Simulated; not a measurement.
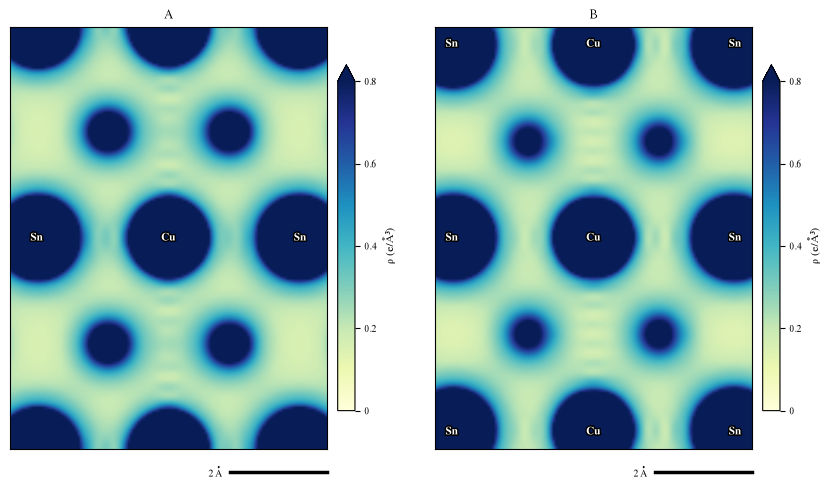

Cu3Sn. The valence charge density (pseudo) of two cells that differ in size and shape, on the (010) plane of each (indices in the axes of the calculation cell), at one length scale and on one colour scale; one has 13.9 and the other 14.6 Å³ an atom.

Space group P6₃/mmc; a point of a scan over the structure, not its minimum; a cell that goes back to a database of computed crystals (as listed there, or changed since), not necessarily the ambient phase; computed without spin polarisation; PAW files of the earlier set (soft_1).

Computed with an electronic-structure code, DFT PBE, scalar-relativistic, plane waves, PAW.

Core electrons are frozen (PAW), and the valence fields are smoothed inside the atomic spheres.

The larger cell:

```
Cu Sn
1.0
     5.82058    0.00000    0.00000
    -2.91029    5.04077    0.00000
     0.00000    0.00000    3.98418
Cu Sn
6 2
Direct
  0.15529 0.84471 0.75000
  0.31057 0.15529 0.25000
  0.84471 0.68943 0.25000
  0.15529 0.31057 0.75000
  0.68943 0.84471 0.75000
  0.84471 0.15529 0.25000
  0.33333 0.66667 0.25000
  0.66667 0.33333 0.75000
```

The smaller cell: a = 5.413 Å, b = 5.413 Å, c = 4.386 Å, α = 90.00°, β = 90.00°, γ = 120.00°.

### Which is the denser cell? Describe the effect of the change.

Panel A is the smaller cell, by 5 % in volume. From the larger cell to the smaller, one Cu–Sn contact goes from 2.91 to 2.71 Å, and the density at its midpoint from 0.2 to 0.29 e/Å³; the pressure goes from 2.0 to 6 GPa.

Of two timed runs behind this (PBE single point; inputs of 8 atoms), the shorter needed 5.7 s of wall time and the longer 35 s, on 4 threads of AMD EPYC 9R45 (Zen 5) or Intel Xeon Platinum 8259CL (Skylake/Cascade Lake). Launch command: `dft run input.yaml --threads 4 --pin off --max-ram 8192MiB --backend cpu --events-out ev --progress --plain --runs-dir out`. The hosts were shared, and the program was a development build.
